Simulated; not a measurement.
## Geometry relaxation of ZnS (part 2 of 2)

The same run, continued: ZnS (slab, 16 atoms in the cell); DFT PBE, scalar-relativistic, plane waves, PAW, no spin polarisation; cutoff 420 eV, 2×3×1 k-mesh, Gaussian smearing of 0.05 eV. The structure derives from an entry of the Crystallography Open Database. The input holds or restrains some coordinates. It belongs to a series of runs on one base structure; here: clean slab, lower planes held.

Geometry of the input (Å; fractional positions):
```
7.6910  0.0000  0.0000
0.0000  6.3053  0.0000
0.0000  0.0000  20.4404
Zn 0.5000  0.9948  0.3914
Zn 0.0000  0.9948  0.3914
S  0.5000  0.6202  0.3914
S  0.0000  0.6202  0.3914
Zn 0.7500  0.4948  0.4457
Zn 0.2500  0.4948  0.4457
S  0.7500  0.1202  0.4457
S  0.2500  0.1202  0.4457
Zn 0.7500  0.9948  0.5543
Zn 0.2500  0.9948  0.5543
S  0.7500  0.6202  0.5543
S  0.2500  0.6202  0.5543
Zn 0.0000  0.4948  0.6086
Zn 0.5000  0.4948  0.6086
S  0.0000  0.1202  0.6086
S  0.5000  0.1202  0.6086
```

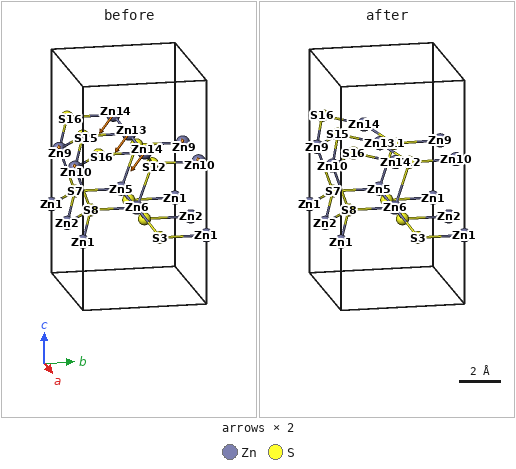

Fig. 1: Before (left) and after (right) the restrained relaxation, at one scale (ball-and-stick view of the cell of the calculation, with the vacuum cut short (origin shifted), seen slightly off an axis). The orange arrows give the displacements, magnified 2 times. The largest moves, 0.60 Å, are those of Zn13 and Zn14. By element the largest moves are Zn 0.60 Å, S 0.18 Å. The cell stays as it was. Distances before and after: Zn13–S15 2.362 → 2.221 Å, S7–Zn9 2.357 → 2.472 Å, S11–Zn13 2.357 → 2.288 Å, Zn5–S11 2.357 → 2.415 Å. Among the angles that change: Zn6–S12–Zn13 109.3° → 94.7°, S11–Zn14–S16 109.6° → 122.1°, Zn9–S16–Zn14 109.6° → 99.0°. After 4 geometry steps the energy has fallen by 0.991 eV per cell of the calculation. The largest force component left free by the constraints goes from 1.3 to 0.011 eV/Å. (Atoms are counted from 1 in the order of the input.)

```
SCF converged after 7 iterations
Free energy (F): -33778.513334 eV
Harris-Foulkes:  -33778.513334 eV  (|F-HF|=5.81e-9)
Internal energy: -33778.513334 eV  (E = F + TS)
E sigma→0 (E₀):  -33778.513334 eV
Fermi energy:    -1.078797 eV
Dipole field:    D = -0.024195 V/Å  (p = -0.132541 e·Å, saw-weighted, corrected)
Work function:   Φ+ = 4.9559 eV   Φ− = 4.4614 eV
Levels:          The Fermi level and band energies are counted from a zero that moves with the ramp; work functions are not
--- Per-component energies (eV) ---
  E_band       = -1064.443586
  E_kinetic    = 1894.398172
  E_local      = -81927.463311  (includes V_loc(G=0)·N_el)
  E_nonlocal   = 5143.617500
  E_hartree    = 39076.521181
  E_xc         = -1867.680145
  E_vxc        = -1105.806408  (∫ρ·V_xc dr)
  E_paw        = -19429.762667  (= ΣΔE_a)
  E_vpaw       = -3222.078963  (= ΣTr[D̂ρ^β])
  E_aug_tail   = -0.002868  (compensation charges beyond the density's cutoff)
  E_efield     = 0.001603  (sawtooth field / dipole correction)
  E_vefield    = -0.157736  (∫n·V_field dr)
  E_ewald      = 23331.857199
  E_smearing   = -0.000000  (= −TS)
  E_closure    = -0.000000  (closes the sum)
  Σ components = -33778.513334   (vs F -33778.513334, Δ=0.00e0)
--- Forces (eV/Å), atoms counted from 1 ---
  atom   1  Zn     0.00000000    -0.97879267     1.27376863
  atom   2  Zn     0.00000000    -0.97879267     1.27376863
  atom   3  S      0.00000000     0.31042384    -0.22560583
  atom   4  S      0.00000000     0.31042384    -0.22560583
  atom   5  Zn     0.00000000     0.55285144    -0.41319609
  atom   6  Zn     0.00000000     0.55285144    -0.41319609
  atom   7  S     -0.00000000     0.12739007    -0.63023494
  atom   8  S     -0.00000000     0.12739007    -0.63023494
  atom   9  Zn    -0.00000000    -0.01147473    -0.00563919
  atom  10  Zn    -0.00000000    -0.01147473    -0.00563919
  atom  11  S     -0.00000000    -0.00198798     0.00013457
  atom  12  S     -0.00000000    -0.00198798     0.00013457
  atom  13  Zn     0.00000000     0.00260255    -0.00001546
  atom  14  Zn     0.00000000     0.00260255    -0.00001546
  atom  15  S     -0.00000000    -0.00101194     0.00077747
  atom  16  S     -0.00000000    -0.00101194     0.00077747
  max |Σ_I F_I| component: 2.17e-5 eV/Å
--- Band table (eV) ---
  k-point 0: bands = ["-14.8387", "-14.3789", "-14.3151", "-14.0128", "-13.7634", "-13.5906", "-13.2427", "-13.0353", "-8.5533", "-8.4725", "-8.4573", "-8.4286", "-8.4248", "-8.3595", "-8.3263", "-8.3124", "-8.2989", "-8.2733", "-8.2500", "-8.2468", "-8.2450", "-8.2112", "-8.2092", "-8.1937", "-8.1821", "-8.1715", "-8.1524", "-8.1419", "-8.0219", "-7.9609", "-7.9057", "-7.8592", "-7.8505", "-7.8502", "-7.8248", "-7.7961", "-7.7302", "-7.7270", "-7.7198", "-7.7012", "-7.6698", "-7.6389", "-7.5480", "-7.5396", "-7.5302", "-7.5241", "-7.5047", "-7.4654", "-6.8841", "-6.3726", "-6.3432", "-6.1656", "-6.1476", "-5.5405", "-5.3243", "-5.2004", "-4.6866", "-4.5474", "-4.2510", "-4.0779", "-3.9316", "-3.7834", "-3.2781", "-3.1957", "-3.0831", "-3.0771", "-2.9484", "-2.5620", "-2.4849", "-2.3669", "-2.2302", "-1.9010", "-0.2566", "0.4870", "0.9441", "1.8181", "1.8261", "1.9493", "2.2828", "2.5672", "2.6447", "2.8184", "2.9980", "3.4128", "3.4783", "3.7118", "4.0770", "4.2185"]
  k-point 1: bands = ["-14.6888", "-14.4094", "-14.2468", "-14.0704", "-13.8595", "-13.5801", "-13.3203", "-13.0216", "-8.5349", "-8.5195", "-8.4755", "-8.4716", "-8.4382", "-8.3705", "-8.3535", "-8.3513", "-8.3210", "-8.3202", "-8.2663", "-8.2434", "-8.2319", "-8.2054", "-8.1947", "-8.1854", "-8.1807", "-8.1679", "-8.1574", "-8.1471", "-8.0388", "-7.9653", "-7.9324", "-7.9196", "-7.8776", "-7.8603", "-7.8367", "-7.8055", "-7.7921", "-7.7797", "-7.7575", "-7.7397", "-7.7034", "-7.6515", "-7.5869", "-7.5839", "-7.5788", "-7.5427", "-7.5142", "-7.4730", "-6.6544", "-6.5558", "-6.3546", "-6.1124", "-6.0846", "-5.8215", "-5.2490", "-4.3392", "-4.2872", "-4.1187", "-3.8684", "-3.8503", "-3.6546", "-3.5400", "-3.4432", "-3.3013", "-3.2055", "-3.1269", "-3.0444", "-2.7722", "-2.6011", "-2.4508", "-2.3330", "-2.1484", "0.2570", "0.3999", "1.3052", "1.7221", "1.7698", "1.8328", "1.9912", "2.5489", "2.5506", "2.6103", "2.9143", "3.4095", "3.4820", "3.5931", "3.7407", "3.8503"]
  k-point 2: bands = ["-14.6038", "-14.6038", "-14.2052", "-14.2052", "-13.6635", "-13.6635", "-13.1403", "-13.1403", "-8.5388", "-8.5388", "-8.4469", "-8.4469", "-8.3452", "-8.3452", "-8.3208", "-8.3208", "-8.2852", "-8.2852", "-8.2631", "-8.2631", "-8.2318", "-8.2318", "-8.2170", "-8.2170", "-8.1862", "-8.1862", "-8.1758", "-8.1758", "-8.0117", "-8.0117", "-7.8832", "-7.8832", "-7.8299", "-7.8299", "-7.8145", "-7.8145", "-7.7543", "-7.7543", "-7.7336", "-7.7336", "-7.6107", "-7.6107", "-7.5939", "-7.5939", "-7.4968", "-7.4968", "-7.4376", "-7.4376", "-6.5658", "-6.5658", "-6.1058", "-6.1058", "-5.2690", "-5.2690", "-5.1540", "-5.1540", "-4.8120", "-4.8120", "-4.5963", "-4.5963", "-3.9195", "-3.9195", "-3.3257", "-3.3257", "-3.2459", "-3.2459", "-2.8792", "-2.8792", "-2.8187", "-2.8187", "-2.2886", "-2.2886", "0.3248", "0.3248", "1.8279", "1.8279", "2.3602", "2.3602", "2.7685", "2.7685", "3.1583", "3.1583", "3.3829", "3.3829", "3.9258", "3.9258", "4.0625", "4.0625"]
  k-point 3: bands = ["-14.4834", "-14.4834", "-14.2476", "-14.2476", "-13.7195", "-13.7195", "-13.1766", "-13.1766", "-8.5448", "-8.5448", "-8.4454", "-8.4454", "-8.3942", "-8.3942", "-8.3352", "-8.3352", "-8.3120", "-8.3120", "-8.2668", "-8.2668", "-8.2537", "-8.2537", "-8.2254", "-8.2254", "-8.1877", "-8.1877", "-8.1744", "-8.1744", "-8.0263", "-8.0263", "-7.9369", "-7.9369", "-7.8760", "-7.8760", "-7.8101", "-7.8101", "-7.7884", "-7.7884", "-7.7406", "-7.7406", "-7.7072", "-7.7072", "-7.5922", "-7.5922", "-7.5779", "-7.5779", "-7.5080", "-7.5080", "-6.1659", "-6.1659", "-5.9074", "-5.9074", "-5.5730", "-5.5730", "-5.1304", "-5.1304", "-4.3507", "-4.3507", "-4.3002", "-4.3002", "-3.8353", "-3.8353", "-3.5697", "-3.5697", "-3.0875", "-3.0875", "-2.9654", "-2.9654", "-2.8306", "-2.8306", "-2.3459", "-2.3459", "0.4549", "0.4549", "1.9945", "1.9945", "2.1873", "2.1873", "2.5569", "2.5569", "3.0845", "3.0845", "3.6368", "3.6368", "3.7958", "3.7958", "4.0961", "4.0961"]
--- Relaxed structure (5 steps of the walk, 5 accepted, 0 SCFs on fresh bases) ---
  F+E_penalty+E_count = -33778.51333427 eV   max|allowed force component| = 1.147e-2 eV/Å
  atoms:
    - { symbol: Zn, position: [0.49999999999999994, 0.9947802099000002, 0.3913819108] }
    - { symbol: Zn, position: [0.0, 0.9947802099000002, 0.3913819108] }
    - { symbol: S, position: [0.49999999999999994, 0.6202197901, 0.3913819108] }
    - { symbol: S, position: [0.0, 0.6202197901, 0.3913819108] }
    - { symbol: Zn, position: [0.7499999999999999, 0.49478020990000005, 0.44569095540000003] }
    - { symbol: Zn, position: [0.24999999999999997, 0.49478020990000005, 0.44569095540000003] }
    - { symbol: S, position: [0.7499999999999999, 0.1202197901, 0.44569095540000003] }
    - { symbol: S, position: [0.24999999999999997, 0.1202197901, 0.44569095540000003] }
    - { symbol: Zn, position: [0.7499999999999999, 0.9903015872107908, 0.5597723829777155] }
    - { symbol: Zn, position: [0.24999999999999997, 0.9903015872107908, 0.5597723829777155] }
    - { symbol: S, position: [0.7499999999999999, 0.6129270755520748, 0.5580608176041162] }
    - { symbol: S, position: [0.24999999999999997, 0.6129270755520748, 0.5580608176041162] }
    - { symbol: Zn, position: [-1.2141962243020993e-17, 0.43720282751182776, 0.5852290740319571] }
    - { symbol: Zn, position: [0.49999999999999994, 0.43720282751182776, 0.5852290740319571] }
    - { symbol: S, position: [-6.320114734596766e-19, 0.09712962294837713, 0.6135988684073999] }
    - { symbol: S, position: [0.49999999999999994, 0.09712962294837713, 0.6135988684073999] }
```

Trajectory as extended XYZ (Å, eV, eV/Å), 5 frames, from step=1 to step=5
```
16
Lattice="7.6910 0.0000 0.0000 0.0000 6.3053 0.0000 0.0000 0.0000 20.4404" Properties=species:S:1:pos:R:3:forces:R:3 step=1 energy=-33777.52220
Zn    3.8455    6.2724    8.0000    0.0000  -0.9531   1.2643
Zn    0.0000    6.2724    8.0000    0.0000  -0.9531   1.2643
S     3.8455    3.9107    8.0000    0.0000   0.3037  -0.2047
S     0.0000    3.9107    8.0000    0.0000   0.3037  -0.2047
Zn    5.7682    3.1198    9.1101    0.0000   0.3621  -0.5514
Zn    1.9227    3.1198    9.1101    0.0000   0.3621  -0.5514
S     5.7682    0.7580    9.1101    0.0000   0.2873  -1.0698
S     1.9227    0.7580    9.1101    0.0000   0.2873  -1.0698
Zn    5.7682    6.2724   11.3303    0.0000   0.3621   0.5514
Zn    1.9227    6.2724   11.3303    0.0000   0.3621   0.5514
S     5.7682    3.9107   11.3303    0.0000   0.2873   1.0698
S     1.9227    3.9107   11.3303    0.0000   0.2873   1.0698
Zn    0.0000    3.1198   12.4404    0.0000  -0.9531  -1.2643
Zn    3.8455    3.1198   12.4404    0.0000  -0.9531  -1.2643
S     0.0000    0.7580   12.4404    0.0000   0.3037   0.2047
S     3.8455    0.7580   12.4404    0.0000   0.3037   0.2047
16
Lattice="7.6910 0.0000 0.0000 0.0000 6.3053 0.0000 0.0000 0.0000 20.4404" Properties=species:S:1:pos:R:3:forces:R:3 step=2 energy=-33778.12341
Zn    3.8455    6.2724    8.0000    0.0000  -0.9837   1.2716
Zn    0.0000    6.2724    8.0000    0.0000  -0.9837   1.2716
S     3.8455    3.9107    8.0000    0.0000   0.3175  -0.2296
S     0.0000    3.9107    8.0000    0.0000   0.3175  -0.2296
Zn    5.7682    3.1198    9.1101    0.0000   0.4712  -0.4437
Zn    1.9227    3.1198    9.1101    0.0000   0.4712  -0.4437
S     5.7682    0.7580    9.1101    0.0000   0.2964  -0.8904
S     1.9227    0.7580    9.1101    0.0000   0.2964  -0.8904
Zn    5.7682    6.3175   11.3749    0.0000   0.2053   0.3495
Zn    1.9227    6.3175   11.3749    0.0000   0.2053   0.3495
S     5.7682    3.9546   11.3514    0.0000  -0.0671   0.6359
S     1.9227    3.9546   11.3514    0.0000  -0.0671   0.6359
Zn    0.0000    3.0145   12.2764    0.0000  -0.6312  -0.7641
Zn    3.8455    3.0145   12.2764    0.0000  -0.6312  -0.7641
S     0.0000    0.7177   12.5039    0.0000   0.3917   0.0698
S     3.8455    0.7177   12.5039    0.0000   0.3917   0.0698
16
Lattice="7.6910 0.0000 0.0000 0.0000 6.3053 0.0000 0.0000 0.0000 20.4404" Properties=species:S:1:pos:R:3:forces:R:3 step=3 energy=-33778.43717
Zn    3.8455    6.2724    8.0000    0.0000  -0.9919   1.2830
Zn    0.0000    6.2724    8.0000    0.0000  -0.9919   1.2830
S     3.8455    3.9107    8.0000    0.0000   0.3195  -0.2244
S     0.0000    3.9107    8.0000    0.0000   0.3195  -0.2244
Zn    5.7682    3.1198    9.1101    0.0000   0.5622  -0.3365
Zn    1.9227    3.1198    9.1101    0.0000   0.5622  -0.3365
S     5.7682    0.7580    9.1101    0.0000   0.2465  -0.7134
S     1.9227    0.7580    9.1101    0.0000   0.2465  -0.7134
Zn    5.7682    6.3444   11.4287    0.0000  -0.0793   0.1276
Zn    1.9227    6.3444   11.4287    0.0000  -0.0793   0.1276
S     5.7682    3.9397   11.4014    0.0000   0.1210   0.1329
S     1.9227    3.9397   11.4014    0.0000   0.1210   0.1329
Zn    0.0000    2.9033   12.1165    0.0000   0.0689  -0.3538
Zn    3.8455    2.9033   12.1165    0.0000   0.0689  -0.3538
S     0.0000    0.7331   12.5365    0.0000  -0.2464   0.0843
S     3.8455    0.7331   12.5365    0.0000  -0.2464   0.0843
16
Lattice="7.6910 0.0000 0.0000 0.0000 6.3053 0.0000 0.0000 0.0000 20.4404" Properties=species:S:1:pos:R:3:forces:R:3 step=4 energy=-33778.51067
Zn    3.8455    6.2724    8.0000    0.0000  -0.9836   1.2727
Zn    0.0000    6.2724    8.0000    0.0000  -0.9836   1.2727
S     3.8455    3.9107    8.0000    0.0000   0.3127  -0.2321
S     0.0000    3.9107    8.0000    0.0000   0.3127  -0.2321
Zn    5.7682    3.1198    9.1101    0.0000   0.5550  -0.4095
Zn    1.9227    3.1198    9.1101    0.0000   0.5550  -0.4095
S     5.7682    0.7580    9.1101    0.0000   0.1529  -0.6666
S     1.9227    0.7580    9.1101    0.0000   0.1529  -0.6666
Zn    5.7682    6.2611   11.4320    0.0000  -0.0315   0.0049
Zn    1.9227    6.2611   11.4320    0.0000  -0.0315   0.0049
S     5.7682    3.8806   11.4006    0.0000  -0.0441   0.0388
S     1.9227    3.8806   11.4006    0.0000  -0.0441   0.0388
Zn    0.0000    2.7774   11.9784    0.0000  -0.0338  -0.0358
Zn    3.8455    2.7774   11.9784    0.0000  -0.0338  -0.0358
S     0.0000    0.6198   12.5322    0.0000   0.0731   0.0274
S     3.8455    0.6198   12.5322    0.0000   0.0731   0.0274
16
Lattice="7.6910 0.0000 0.0000 0.0000 6.3053 0.0000 0.0000 0.0000 20.4404" Properties=species:S:1:pos:R:3:forces:R:3 step=5 energy=-33778.51333
Zn    3.8455    6.2724    8.0000    0.0000  -0.9788   1.2738
Zn    0.0000    6.2724    8.0000    0.0000  -0.9788   1.2738
S     3.8455    3.9107    8.0000    0.0000   0.3104  -0.2256
S     0.0000    3.9107    8.0000    0.0000   0.3104  -0.2256
Zn    5.7682    3.1198    9.1101    0.0000   0.5529  -0.4132
Zn    1.9227    3.1198    9.1101    0.0000   0.5529  -0.4132
S     5.7682    0.7580    9.1101    0.0000   0.1274  -0.6302
S     1.9227    0.7580    9.1101    0.0000   0.1274  -0.6302
Zn    5.7682    6.2442   11.4420    0.0000  -0.0115  -0.0056
Zn    1.9227    6.2442   11.4420    0.0000  -0.0115  -0.0056
S     5.7682    3.8647   11.4070    0.0000  -0.0020   0.0001
S     1.9227    3.8647   11.4070    0.0000  -0.0020   0.0001
Zn    0.0000    2.7567   11.9623    0.0000   0.0026   0.0000
Zn    3.8455    2.7567   11.9623    0.0000   0.0026   0.0000
S     0.0000    0.6124   12.5422    0.0000  -0.0010   0.0008
S     3.8455    0.6124   12.5422    0.0000  -0.0010   0.0008
```

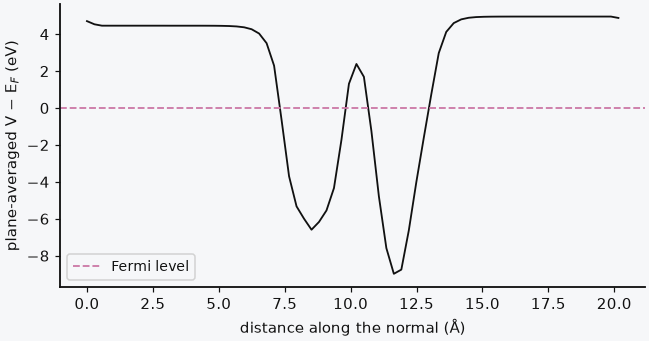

Fig. 2: Plane average of the electrostatic potential energy of an electron across the cell, from the Fermi level. The vacuum level lies 4.96 eV above the Fermi level on the upper side and 4.46 eV on the lower.

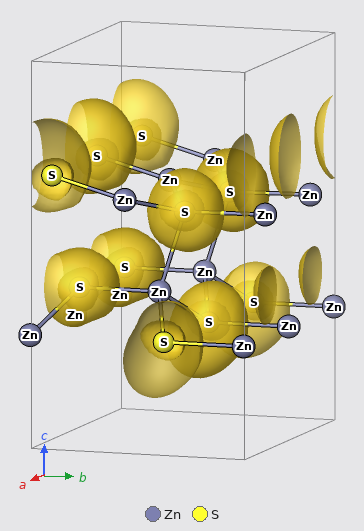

Fig. 3: Isosurface of the ELF at 0.75 (yellow), seen slightly off an axis. Only the valence region is drawn (cores and ρ < 0.01 e/Å³ removed). Sticks mark near contacts. Values along some short contacts: Zn–S (2.22 Å): the ELF is about 0.60 at the midpoint. Zn–S (2.29 Å): the ELF is about 0.55 at the midpoint. In a PAW calculation such maps are meaningful between the atoms, not at the nuclei.

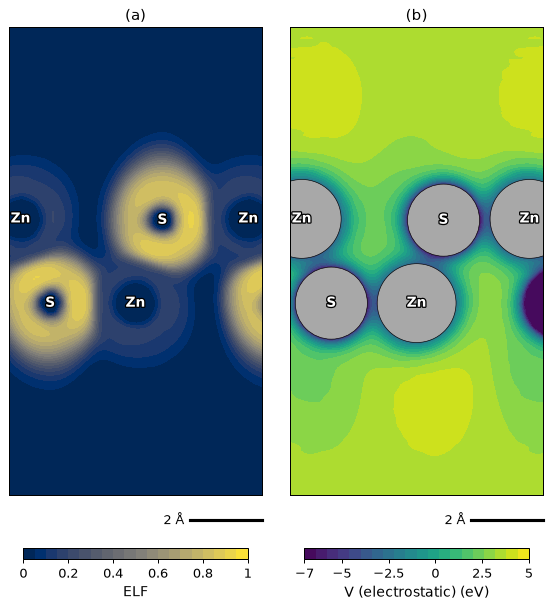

Fig. 4: (a) ELF; (b) electrostatic potential energy of an electron on the (100) plane of the calculation cell, a cut from vacuum to vacuum. Grey discs, where drawn, cover atomic cores. Zn–S (2.36 Å): the ELF is about 0.55 at the midpoint. Zn–S (2.41 Å): the ELF is about 0.50 at the midpoint. Zn–S (2.47 Å): the ELF is about 0.50 at the midpoint.

Results in brief

```csv
quantity,value
outcome,converged under the restraints of the input
electrons treated,144
free energy,−33778.5133 eV
"vacuum level above the Fermi level, top face",4.96 eV
"vacuum level above the Fermi level, bottom face",4.46 eV
Fermi energy,−1.079 eV
gap on the k-point mesh,1.64 eV
final volume,991.24 Å³
vacuum level above the Fermi level (upper face),4.96 eV
"largest force (length of the vector) at the end, held atoms and coordinates included",1.606 eV/Å
hardware,"4 threads of Intel Xeon (Granite Rapids), 16 GiB of memory available, shared host"
wall time,30 s (CPU time 99 s)
peak memory,1.7 GiB
```
